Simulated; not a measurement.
Start from this file.

```cif
data_structure
_symmetry_space_group_name_H-M 'P 1'
_symmetry_Int_Tables_number 1
_cell_length_a 5.0580
_cell_length_b 5.2140
_cell_length_c 9.4846
_cell_angle_alpha 90.000
_cell_angle_beta 90.000
_cell_angle_gamma 90.000
_cell_volume 250.13
loop_
_atom_site_label
_atom_site_type_symbol
_atom_site_fract_x
_atom_site_fract_y
_atom_site_fract_z
_atom_site_occupancy
Si1 Si 0.50000 0.77085 0.00000 1
Si2 Si 0.50000 0.22915 0.00000 1
Si3 Si 0.50000 0.00000 0.27485 1
Si4 Si 0.00000 0.00000 0.22515 1
Si5 Si 0.50000 0.27085 0.50000 1
Si6 Si 0.50000 0.72915 0.50000 1
Si7 Si 0.50000 0.50000 0.77485 1
Si8 Si 0.00000 0.50000 0.72515 1
Si9 Si 0.00000 0.77085 0.50000 1
Si10 Si 0.00000 0.22915 0.50000 1
Si11 Si 0.00000 0.00000 0.77485 1
Si12 Si 0.50000 0.00000 0.72515 1
Si13 Si 0.00000 0.27085 0.00000 1
Si14 Si 0.00000 0.72915 0.00000 1
Si15 Si 0.00000 0.50000 0.27485 1
Si16 Si 0.50000 0.50000 0.22515 1
```

**Say what kind of structure these coordinates give.**

The element is silicon. Space group: Fmmm (No. 69). Lattice: face-centred orthorhombic. The cell holds 16 atoms. Counting atoms within bonding range gives coordination numbers of Si 5 to 6 (mean 5.5).

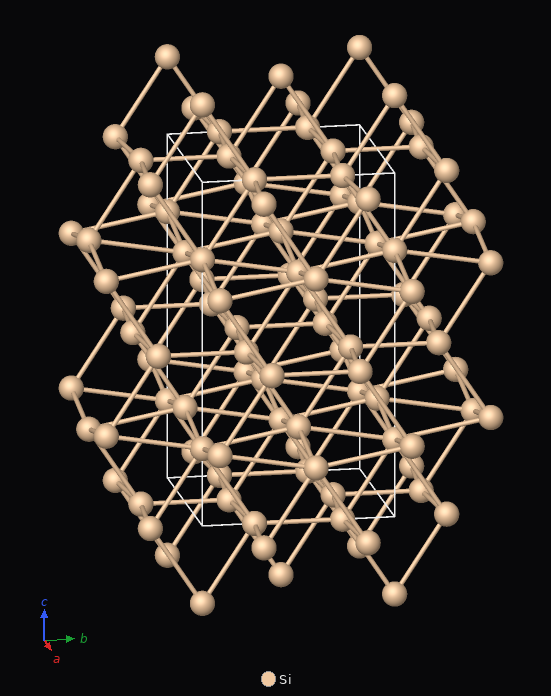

View slightly off an axis, drawn as a ball-and-stick model. The conventional unit cell is outlined; an atom on or near a face, edge or corner is repeated at each equivalent position. Neighbours across the faces are drawn wherever a bond reaches them. Colours: silicon light orange.

The structure comes from a structure listed in the Materials Project. The cell was then strained or its atoms displaced on purpose. An electronic-structure calculation with the program was run on it.

Time and hardware: the r2SCAN single point behind this (8 atoms in its input) took 29 s (wall time) on 2 threads of Arm Neoverse V2, with a peak memory of 0.9 GiB. Launch command: `dft run input.yaml --threads 2 --pin off --max-ram 5120MiB --backend cpu --events-out ev --progress --plain --runs-dir out`. The host was shared, and the program was a development build.
